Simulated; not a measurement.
# Run report: Ni3Si, geometry relaxation (part 1 of 2)

Ni3Si (Pm-3m, 4 atoms in the cell), computed with DFT PBE, scalar-relativistic, plane waves, PAW, no spin polarisation.

The structure comes from a database or a generator, so it may or may not be a known phase. Figures and captions count atoms from 1; the log counts them from 0 in places.

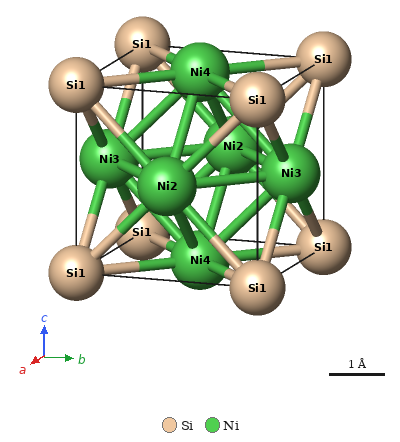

**Figure 1.** The starting structure (ball-and-stick view of the cell of the calculation, seen slightly off an axis; atoms are numbered from 1 in the order of the input). An atom can appear more than once, as a periodic image.

## Input
```yaml
crystal:
  lattice:
    - [3.5063093255, 0.0, 0.0]
    - [0.0, 3.5063093255, 0.0]
    - [0.0, 0.0, 3.5063093255]
  atoms:
    - { symbol: Si, position: [0.0, 0.0, 0.0] }
    - { symbol: Ni, position: [0.0, 0.5, 0.5] }
    - { symbol: Ni, position: [0.5, 0.0, 0.5] }
    - { symbol: Ni, position: [0.5, 0.5, 0.0] }
basis:
  ecutwfc: 420
kpoints:
  mp_grid: { grid: [14, 14, 14] }
hamiltonian:
  xc: pbe
scf:
  occupations: { method: fermi_dirac, width: 0.15 }
output:
  forces: true
  stress: true
  eigenvalues: true
  write_density: true
  write_potential: true
  elf: true
  volumetric_format: npy
relax:
  adjacent_minimum: "off"
  f_tol: 0.001
  max_steps: 60
  cell: { stress_tol: 0.01 }
```

Run as:
```bash
dft run input.yaml --threads 1 --pin off --max-ram 2560MiB --backend cpu --events-out ev --progress --plain --runs-dir out
```

## What the program printed
```
Engine: dft, x86_64-unknown-linux-gnu
Pseudopotentials: kind: paw
Pseudopotential: Si, paw, valence charge 4, recommended cutoff 420 eV (normal), Si.paw
Pseudopotential: Ni, paw, valence charge 18, recommended cutoff 420 eV (normal), Ni.paw
Functional definition: PBE
  parameter kappa = 0.804
  parameter beta = 0.06672455060314922
  exchange = pbe_x(kappa = kappa, mu = beta*pi^2/3)
  correlation = pbe_c(beta = beta)
Crystal: 4 atoms, lattice volume = 43.107 Å³
Basis set: ecut = 420 eV, 847 PW (Γ), exchange–correlation on 48×48×48 points (8 copies of the dense FFT grid, shifted against one another)
Bands: 35, of which v1, the nominal top of the filled ones, is band 29 counted from 1 (28 counted from 0)
Symmetry: 48 space group operations
Space group: Pm-3m (ITA 221), of the structure as read, at distance tolerance 3.5e-5 Å
k-points: 120 of 2744
Non-local potential: Si, projectors of the file, l = 0: 2, l = 1: 2, l = 2: 2
Non-local potential: Ni, projectors of the file, l = 0: 3, l = 1: 2, l = 2: 3, l = 3: 1
PAW form: soft (Blöchl's): semilocal exchange-correlation on the pseudo side does not see the compensation charge
PAW one-centre angular grid: Si, 110 points (default); XC on 64 Gauss nodes
PAW one-centre angular grid: Ni, 590 points (default); XC on 64 Gauss nodes
Initial density: superposition of atomic densities (neutral atoms: chi_scale 0, normalization atom), corrected by the library's trained network
Initial wavefunctions: pseudopotential atomic-orbital guess
Functional: x = pbe(κ = 0.804, μ = 0.2195149727645171), c = pbe(β = 0.06672455060314922)
SCF iter   1: F=—  HF=-18156.878731 eV  |F-HF|=—  |Δ(HF+E_count)|=         —  Δρ=2.69e-3  dr2=2.38e-3  ethr=1.77e-3  ⟨swp⟩=5.2  Hψ=14790  notcnv=0
preconditioner: auto → Kerker (q_TF=auto, 2.867 Å⁻¹)  [metal: Δε(μ)=0.004 eV  Ē_g=7.374 eV  σ=0.150 eV  W_gap=0.01  n_scr=18 (ndim 8)  ℏωp=33.0 eV  f_vac=0.001  D(μ)=2.07/eV (n_scr^D=18)]
SCF iter   2: F=—  HF=-18156.879009 eV  |F-HF|=—  |Δ(HF+E_count)|=   2.78e-4  Δρ=1.63e-3  dr2=9.21e-4  ethr=4.10e-6  ⟨swp⟩=2.0  Hψ=8165  notcnv=0
SCF iter   3: F=—  HF=-18156.878888 eV  |F-HF|=—  |Δ(HF+E_count)|=   1.20e-4  Δρ=5.63e-4  dr2=1.36e-4  ethr=1.59e-6  ⟨swp⟩=2.1  Hψ=5591  notcnv=0
SCF iter   4: F=—  HF=-18156.878874 eV  |F-HF|=—  |Δ(HF+E_count)|=   1.44e-5  Δρ=2.63e-4  dr2=4.63e-5  ethr=2.34e-7  ⟨swp⟩=1.0  Hψ=4253  notcnv=0
SCF iter   5: F=—  HF=-18156.878805 eV  |F-HF|=—  |Δ(HF+E_count)|=   6.92e-5  Δρ=2.55e-4  dr2=2.24e-5  ethr=7.98e-8  ⟨swp⟩=2.4  Hψ=5638  notcnv=0
SCF iter   6: F=—  HF=-18156.878801 eV  |F-HF|=—  |Δ(HF+E_count)|=   3.76e-6  Δρ=4.72e-5  dr2=8.79e-7  ethr=3.85e-8  ⟨swp⟩=1.4  Hψ=4593  notcnv=0
SCF iter   7: F=—  HF=-18156.878801 eV  |F-HF|=—  |Δ(HF+E_count)|=   1.46e-7  Δρ=2.11e-5  dr2=1.41e-7  ethr=1.52e-9  ⟨swp⟩=2.1  Hψ=6325  notcnv=0
SCF iter   8: F=-18156.878801 eV  HF=-18156.878801 eV  |F-HF|=8.27e-9  |Δ(HF+E_count)|=   2.06e-8  Δρ=4.98e-6  dr2=7.54e-9  ethr=1.72e-10  ⟨swp⟩=7.1  Hψ=25408  notcnv=0
SCF 1 converged in 8 iterations: F = -18156.878801 eV  dr2 = 7.54e-9
  greatest PAW one-centre occupation: 1.001 electrons in one spin orbital (limit 2), on the Ni atom at site 3 (counted from 0), in its partial waves of l = 1
relax step   1: F+E_penalty+E_count = -18156.87880082 eV  Δ(F+E_penalty+E_count) = +0.000e0 eV  max|allowed force component| = 5.690e-29 eV/Å  Δτ_max = 0.0000 Å  P = +0.393 GPa  Ω = 43.107 Å³  (8 SCF iters, dr2 threshold 1.00e-7 eV, accepted)
Crystal: 4 atoms, lattice volume = 43.149 Å³
Initial density: handed on by an earlier stage of this run
Initial wavefunctions: those handed on with the density
iter 1 solved again at ethr=1.01e-8 eV; its pass at ethr=3.10e-3 eV (dr2=5.85e-6 eV) is discarded
SCF iter   1: F=—  HF=-18156.878928 eV  |F-HF|=—  |Δ(HF+E_count)|=         —  Δρ=1.52e-4  dr2=5.85e-6  ethr=1.01e-8  ⟨swp⟩=2.0  Hψ=17834  notcnv=0
preconditioner: auto → Kerker (q_TF=auto, 2.866 Å⁻¹)  [metal: Δε(μ)=0.011 eV  Ē_g=7.368 eV  σ=0.150 eV  W_gap=0.02  n_scr=18 (ndim 8)  ℏωp=33.0 eV  f_vac=0.001  D(μ)=2.08/eV (n_scr^D=18)]
SCF iter   2: F=—  HF=-18156.878862 eV  |F-HF|=—  |Δ(HF+E_count)|=   6.51e-5  Δρ=4.61e-5  dr2=6.35e-7  ethr=1.01e-8  ⟨swp⟩=1.9  Hψ=5521  notcnv=0
iter 3 did not close the SCF: its close was put off for the readings that it lacked (scf_convergence_deferred on its scf_iter line)
SCF iter   3: F=-18156.878862 eV  HF=-18156.878862 eV  |F-HF|=4.00e-8  |Δ(HF+E_count)|=   2.07e-7  Δρ=1.34e-5  dr2=6.87e-8  ethr=1.10e-9  ⟨swp⟩=1.2  Hψ=4287  notcnv=0
iter 4 did not close the SCF: its close was put off for the readings that it lacked (scf_convergence_deferred on its scf_iter line)
SCF iter   4: F=-18156.878862 eV  HF=-18156.878862 eV  |F-HF|=1.04e-8  |Δ(HF+E_count)|=   9.81e-9  Δρ=6.32e-6  dr2=1.68e-8  ethr=1.19e-10  ⟨swp⟩=2.0  Hψ=6088  notcnv=0
iter 5 did not close the SCF: its close was put off for the readings that it lacked (scf_convergence_deferred on its scf_iter line)
SCF iter   5: F=-18156.878862 eV  HF=-18156.878862 eV  |F-HF|=1.12e-9  |Δ(HF+E_count)|=   2.22e-9  Δρ=1.32e-6  dr2=1.23e-9  ethr=2.90e-11  ⟨swp⟩=1.9  Hψ=4567  notcnv=0
SCF iter   6: F=-18156.878862 eV  HF=-18156.878862 eV  |F-HF|=5.09e-11  |Δ(HF+E_count)|=  4.47e-10  Δρ=2.35e-7  dr2=4.00e-11  ethr=2.12e-12  ⟨swp⟩=5.0  Hψ=23388  notcnv=0
SCF 2 converged in 6 iterations: F = -18156.878862 eV  dr2 = 4.00e-11
  greatest PAW one-centre occupation: 1.001 electrons in one spin orbital (limit 2), on the Ni atom at site 1 (counted from 0), in its partial waves of l = 1
relax step   2: F+E_penalty+E_count = -18156.87886223 eV  Δ(F+E_penalty+E_count) = -6.142e-5 eV  max|allowed force component| = 1.280e-29 eV/Å  Δτ_max = 0.0000 Å  P = +0.190 GPa  Ω = 43.149 Å³  energy of the carried Pulay correction = -1.374e-5 eV  (6 SCF iters, dr2 threshold 3.86e-7 eV, accepted)
Crystal: 4 atoms, lattice volume = 43.187 Å³
iter 1 solved again at ethr=9.45e-9 eV; its pass at ethr=3.10e-3 eV (dr2=5.48e-6 eV) is discarded
SCF iter   1: F=—  HF=-18156.878938 eV  |F-HF|=—  |Δ(HF+E_count)|=         —  Δρ=1.46e-4  dr2=5.41e-6  ethr=9.45e-9  ⟨swp⟩=2.0  Hψ=17831  notcnv=0
preconditioner: auto → Kerker (q_TF=auto, 2.866 Å⁻¹)  [metal: Δε(μ)=0.012 eV  Ē_g=7.361 eV  σ=0.150 eV  W_gap=0.02  n_scr=18 (ndim 8)  ℏωp=32.9 eV  f_vac=0.001  D(μ)=2.08/eV (n_scr^D=18)]
SCF iter   2: F=—  HF=-18156.878872 eV  |F-HF|=—  |Δ(HF+E_count)|=   6.59e-5  Δρ=4.32e-5  dr2=5.60e-7  ethr=9.32e-9  ⟨swp⟩=2.1  Hψ=5787  notcnv=0
iter 3 did not close the SCF: its close was put off for the readings that it lacked (scf_convergence_deferred on its scf_iter line)
SCF iter   3: F=-18156.878872 eV  HF=-18156.878872 eV  |F-HF|=3.56e-8  |Δ(HF+E_count)|=   1.79e-7  Δρ=1.26e-5  dr2=6.03e-8  ethr=9.65e-10  ⟨swp⟩=1.2  Hψ=4344  notcnv=0
iter 4 did not close the SCF: its close was put off for the readings that it lacked (scf_convergence_deferred on its scf_iter line)
SCF iter   4: F=-18156.878872 eV  HF=-18156.878872 eV  |F-HF|=8.23e-9  |Δ(HF+E_count)|=   9.05e-9  Δρ=5.67e-6  dr2=1.38e-8  ethr=1.04e-10  ⟨swp⟩=2.1  Hψ=6050  notcnv=0
iter 5 did not close the SCF: its close was put off for the readings that it lacked (scf_convergence_deferred on its scf_iter line)
SCF iter   5: F=-18156.878872 eV  HF=-18156.878872 eV  |F-HF|=9.28e-10  |Δ(HF+E_count)|=   1.69e-9  Δρ=1.18e-6  dr2=1.01e-9  ethr=2.37e-11  ⟨swp⟩=2.0  Hψ=4620  notcnv=0
SCF iter   6: F=-18156.878872 eV  HF=-18156.878872 eV  |F-HF|=4.00e-11  |Δ(HF+E_count)|=  3.75e-10  Δρ=2.14e-7  dr2=3.21e-11  ethr=1.75e-12  ⟨swp⟩=5.0  Hψ=23301  notcnv=0
SCF 3 converged in 6 iterations: F = -18156.878872 eV  dr2 = 3.21e-11
relax step   3: F+E_penalty+E_count = -18156.87887231 eV  Δ(F+E_penalty+E_count) = -1.007e-5 eV  max|allowed force component| = 6.909e-29 eV/Å  Δτ_max = 0.0000 Å  P = +0.000 GPa  Ω = 43.187 Å³  energy of the carried Pulay correction = -2.659e-5 eV  (6 SCF iters, dr2 threshold 9.00e-8 eV, accepted)
Initial wavefunctions: pseudopotential atomic-orbital guess (no wavefunctions were taken with the density)
iter 1 solved again at ethr=2.38e-7 eV; its pass at ethr=3.10e-3 eV (dr2=1.38e-4 eV) is discarded
SCF iter   1: F=—  HF=-18156.878964 eV  |F-HF|=—  |Δ(HF+E_count)|=         —  Δρ=3.34e-6  dr2=1.53e-9  ethr=2.38e-7  ⟨swp⟩=3.0  Hψ=26259  notcnv=0
eigensolver tolerance schedule: the retry pair's looser diagonalisation over-reported the residual by 90410.87 of it (diagonalisation noise at an unbounded share of the residual, at the tolerance the schedule requests for it); recorded, not acted on — ethr = c·dr2/N_el stays at c = 1.0e-1
preconditioner: auto → Kerker (q_TF=auto, 2.866 Å⁻¹)  [metal: Δε(μ)=0.011 eV  Ē_g=7.361 eV  σ=0.150 eV  W_gap=0.02  n_scr=18 (ndim 8)  ℏωp=32.9 eV  f_vac=0.001  D(μ)=2.08/eV (n_scr^D=18)]
SCF iter   2: F=—  HF=-18156.878899 eV  |F-HF|=—  |Δ(HF+E_count)|=   6.53e-5  Δρ=1.77e-6  dr2=5.92e-10  ethr=2.63e-12  ⟨swp⟩=3.2  Hψ=11238  notcnv=0
SCF iter   3: F=—  HF=-18156.878899 eV  |F-HF|=—  |Δ(HF+E_count)|=  3.35e-10  Δρ=1.19e-6  dr2=3.57e-10  ethr=1.02e-12  ⟨swp⟩=2.0  Hψ=7378  notcnv=0
SCF iter   4: F=—  HF=-18156.878899 eV  |F-HF|=—  |Δ(HF+E_count)|=  2.18e-11  Δρ=3.27e-7  dr2=1.27e-11  ethr=1.00e-12  ⟨swp⟩=2.1  Hψ=5454  notcnv=0
SCF iter   5: F=—  HF=-18156.878899 eV  |F-HF|=—  |Δ(HF+E_count)|=  1.09e-11  Δρ=9.50e-8  dr2=1.06e-12  ethr=1.00e-12  ⟨swp⟩=1.0  Hψ=4200  notcnv=0
iter 6 did not close the SCF: its close was put off for the readings that it lacked (scf_convergence_deferred on its scf_iter line)
SCF iter   6: F=-18156.878899 eV  HF=-18156.878899 eV  |F-HF|=3.64e-12  |Δ(HF+E_count)|=  3.64e-12  Δρ=3.63e-8  dr2=5.73e-13  ethr=1.00e-12  ⟨swp⟩=1.0  Hψ=4200  notcnv=0
iter 7 did not close the SCF: its close was put off for the readings that it lacked (scf_convergence_deferred on its scf_iter line)
SCF iter   7: F=-18156.878899 eV  HF=-18156.878899 eV  |F-HF|=0.00e0  |Δ(HF+E_count)|=  3.64e-12  Δρ=1.02e-8  dr2=4.91e-14  ethr=1.00e-12  ⟨swp⟩=1.0  Hψ=4200  notcnv=0
iter 8 did not close the SCF: its close was put off for the readings that it lacked (scf_convergence_deferred on its scf_iter line)
SCF iter   8: F=-18156.878899 eV  HF=-18156.878899 eV  |F-HF|=3.64e-12  |Δ(HF+E_count)|=  7.28e-12  Δρ=2.39e-9  dr2=1.38e-15  ethr=1.00e-12  ⟨swp⟩=1.0  Hψ=4200  notcnv=0
iter 9 did not close the SCF: its close was put off for the readings that it lacked (scf_convergence_deferred on its scf_iter line)
SCF iter   9: F=-18156.878899 eV  HF=-18156.878899 eV  |F-HF|=0.00e0  |Δ(HF+E_count)|=  3.64e-12  Δρ=9.25e-10  dr2=1.50e-16  ethr=1.00e-12  ⟨swp⟩=1.0  Hψ=4200  notcnv=0
SCF iter  10: F=-18156.878899 eV  HF=-18156.878899 eV  |F-HF|=0.00e0  |Δ(HF+E_count)|=  3.64e-12  Δρ=1.45e-10  dr2=5.89e-18  ethr=1.00e-12  ⟨swp⟩=2.1  Hψ=11073  notcnv=0
SCF 4 converged in 10 iterations: F = -18156.878899 eV  dr2 = 5.89e-18
relax step   4: F+E_penalty+E_count = -18156.87889898 eV  Δ(F+E_penalty+E_count) = -2.668e-5 eV  max|allowed force component| = 7.797e-29 eV/Å  Δτ_max = 0.0000 Å  P = -0.001 GPa  Ω = 43.187 Å³  stress off target by 5.29e-4 GPa  SCF on the basis re-selected at this cell (its energy is not comparable with the rows above)  (10 SCF iters)
```

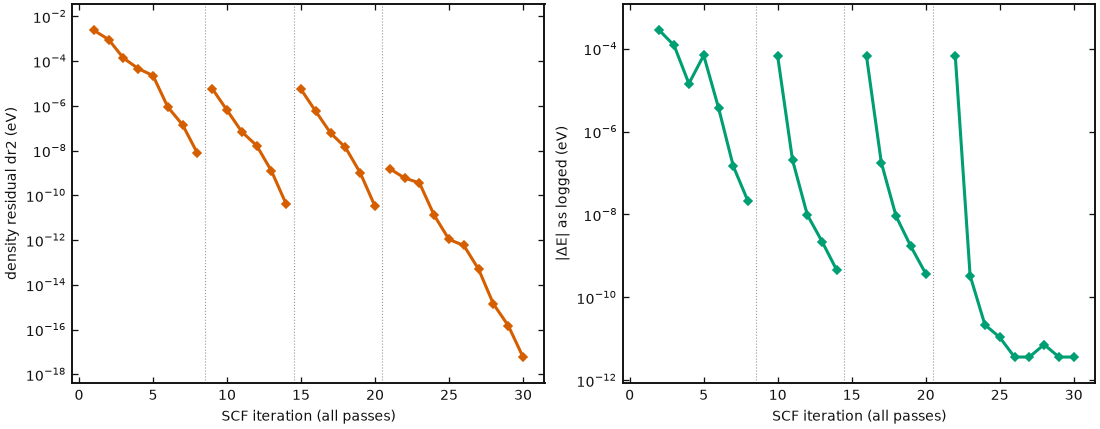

**Figure 2.** Convergence of the self-consistent field: density residual dr2 and size of the energy change against the SCF iteration. The dotted lines part the SCF passes of the relaxation: geometry steps, rejected trials and re-solves on a re-selected basis. The passes take 8, 6, 6 and 10 iterations.

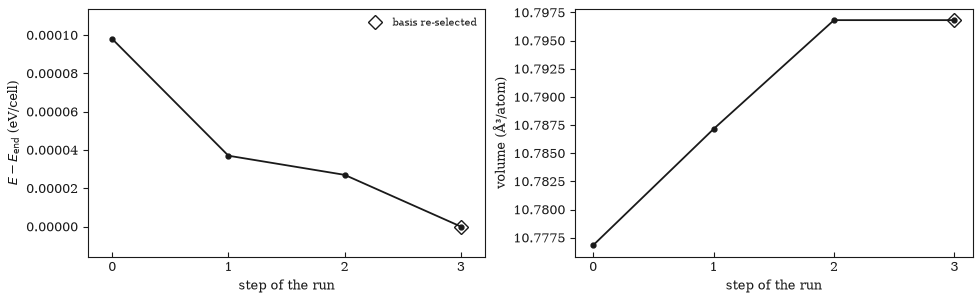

**Figure 3.** Progress of the relaxation, step by step (the first geometry is step 0 here and step 1 in the log). Over 2 geometry steps the energy falls by 0.1 meV per cell of the calculation. All forces vanish by symmetry, so only the cell relaxes. The pressure goes from 0.39 to 0.00 GPa. The atoms keep their places relative to the cell (all moves are under 0.005 Å). The volume changes by +0.2 %, with a = b = c 3.506 → 3.508 Å (+0.1 %). The space group stays Pm-3m (No. 221). A last SCF at the same geometry on a re-selected plane-wave basis shifts the energy by next to nothing (0.0 meV per cell of the calculation).

A run of the PBE cell relaxation behind this (4 atoms in its input) took 43 s (wall time) on one thread of Arm Neoverse V1, with a peak memory of 0.42 GiB. The host was shared, so the time is rough. The program was a development build.
